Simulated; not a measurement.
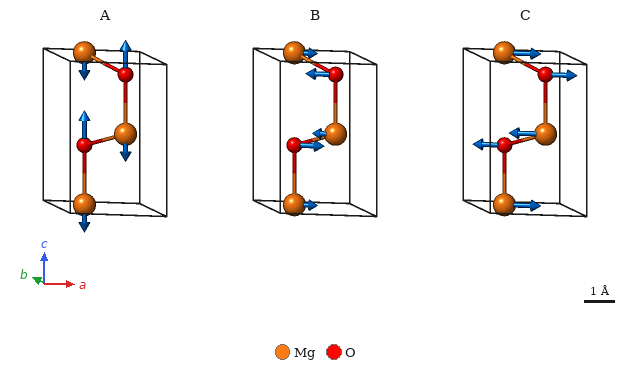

Three optical modes of a crystal of MgO at the zone centre, in no order (one member of each degenerate set). Displacements are drawn as blue arrows; their common scale and sign are arbitrary. The picture is a ball-and-stick view of the cell of the calculation, seen slightly off an axis.

These are results of DFT PBE, scalar-relativistic, plane waves, PAW, not measurements. (plane-wave cutoff 420 eV; k-point mesh 12 × 12 × 6; occupations fixed; no spin polarisation)

Frequencies are those without the non-analytic (LO–TO) term.

### Rank the modes by frequency, softest first.

C (186 cm⁻¹), A (431 cm⁻¹), B (497 cm⁻¹). C, E₂: All motion is along a; atoms of one kind move against one another, with no net shift of any sublattice; it mainly bends the Mg–O bonds; the kinetic energy is shared as Mg 64 %, O 36 %. A, A₁: The O sublattice moves against the Mg sublattice, along c; it stretches short Mg–O bonds (2.01 Å); the kinetic energy is shared as O 60 %, Mg 40 %. B, E₂: All motion is along a; atoms of one kind move against one another, with no net shift of any sublattice; it stretches short Mg–O bonds (1.99 Å); the kinetic energy is shared as O 64 %, Mg 36 %.

Timing: the PBE phonon run behind this took 11 min on one thread of Arm Neoverse V2, with a peak memory of 1.3 GiB. The command was `dft run input.yaml --threads 1 --pin off --max-ram 2560MiB --backend cpu --events-out ev --progress --plain --runs-dir out`. The host was shared, and the program was a development build.
